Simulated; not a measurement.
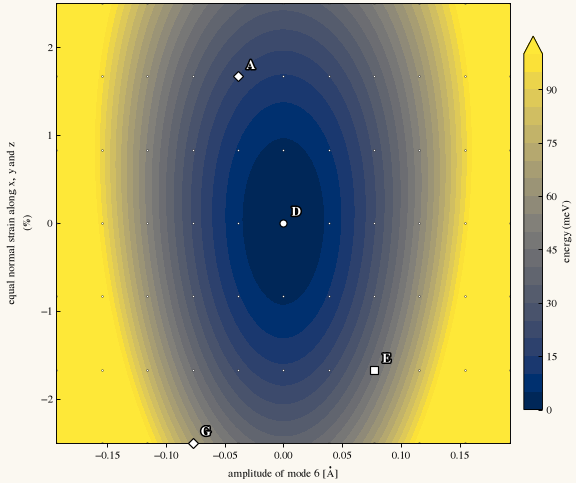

Li₂S (Fm-3m, No. 225; 3 atoms in the cell). The energy is mapped over a normal mode and a strain (zone-centre modes of the 3-atom cell of this scan) (x, y and z along the cube axes). The first coordinate is: amplitude of mode 6 (332 cm⁻¹), largest displacement in the unstrained cell; the second: equal normal strain along x, y and z. Nothing is relaxed (the pattern is fixed in fractional coordinates). The grid has 11 × 7 points; 42 points were computed and 35 follow by symmetry. Points are written as (first, second). All energies are given in meV per cell relative to the lowest grid point. Method: DFT r2SCAN, scalar-relativistic, plane waves, PAW. Settings: cutoff 520 eV, k-mesh 8×8×8, gaussian smearing 0.05 eV, no spin polarisation.

In the figure: filled contours, dots at the grid points, one colour for all values above the top of the scale, lettered points. Between grid points the surface is interpolated.

Question: Rank the lettered points by energy, lowest first.

Answer: D (0 meV), A (20 meV), E (44 meV), G (67 meV).

Question: What kind of point is each of A, D, E: minimum, saddle, maximum or slope?

Answer: A: on a slope; D: minimum; E: on a slope. (In these two coordinates alone; a stationary point may lie a little off the grid point.)

Time and hardware: the run behind this (3 atoms in its input) took 5.2 min of wall time on one thread of Arm Neoverse V1. Launch command: `dft run input.yaml --threads 1 --pin off --max-ram 2048MiB --backend cpu --events-out ev --progress --plain --runs-dir out`. The host was shared, and the program was a development build.
